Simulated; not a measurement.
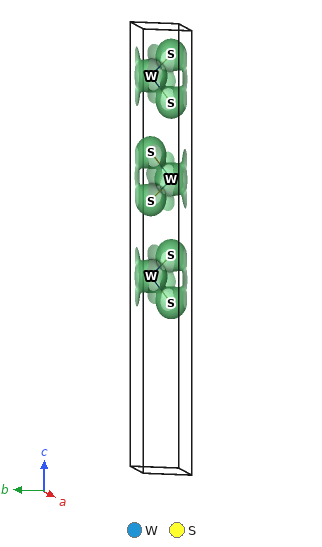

*WS2. Isosurface of the valence pseudo-density at 0.5 e/Å³ (green), seen at an oblique angle. Sticks mark near contacts.*

Space group P3m1; a cell that goes back to a database of computed crystals (as listed there, or changed since), not necessarily the ambient phase.

Computed with an electronic-structure code, DFT LDA, plane waves, PAW.

The density is the valence pseudo-density of a PAW calculation; it isn't the true density close to the nuclei.

Which contacts does the surface bridge?

At this value the density is joined into sheets; it holds about 70 % of the electrons treated as valence. It bridges the sampled W–S (2.41 Å) contacts, where the density stays above the isovalue. On the grid the lowest density along these lines, outside the cores, is 0.63 e/Å³ (W–S, 2.41 Å).

The run behind this (9 atoms in its input) took 41 s (wall time) on one thread of Arm Neoverse V1. The host was shared with other jobs. The program was a development build.
